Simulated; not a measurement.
Start from this file.

```
W Cl H
1.0
     5.51409    0.00000    0.00000
    -1.83803    5.19873    0.00000
     0.00000    0.00000   23.78503
W Cl H
12 1 1
Direct
  0.25000 0.25000 0.29654
  0.25000 0.75000 0.29654
  0.75000 0.25000 0.29654
  0.75000 0.75000 0.29654
  0.50001 0.49998 0.38818
  0.49999 0.00002 0.38818
  0.00002 0.50000 0.38820
  0.99998 0.00000 0.38820
  0.74992 0.74996 0.47980
  0.74997 0.25004 0.47984
  0.25008 0.75004 0.47980
  0.25003 0.24996 0.47984
  0.00000 0.75000 0.64921
  0.00000 0.75000 0.70346
```

> What does this file describe?

The stoichiometry is HW12Cl. Content of the cell: 1 H, 12 W, 1 Cl (Z = 1). Cl is coordinated by one H at 1.29 Å. The coordination shell of H holds one Cl at 1.29 Å. Some metal-metal contacts may not be counted.

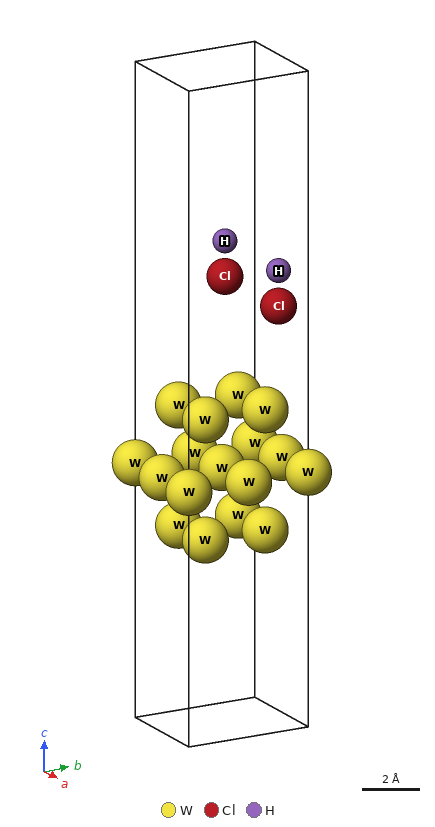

Shown here is a spheres-only view of the crystal, taken slightly off an axis. Lines trace the edges of the simulation cell. Colours: hydrogen purple, tungsten yellow, chlorine red.

Provenance: a structure based on an entry of the Crystallography Open Database, from which, or from its relaxed cell, a slab was cut and an adsorbate added. The atoms were relaxed in a fixed cell with DFT PBE, scalar-relativistic, plane waves, PAW, but for four held in place.

The PBE relaxation behind this (14 atoms in its input) took 2.1 min of wall time on 4 threads of Arm Neoverse V2, with a peak memory of 1.8 GiB. The command was `dft run input.yaml --threads 4 --pin off --max-ram 10240MiB --backend cpu --events-out ev --progress --plain --runs-dir out`. The host was shared, so the time is rough. The program was a development build.
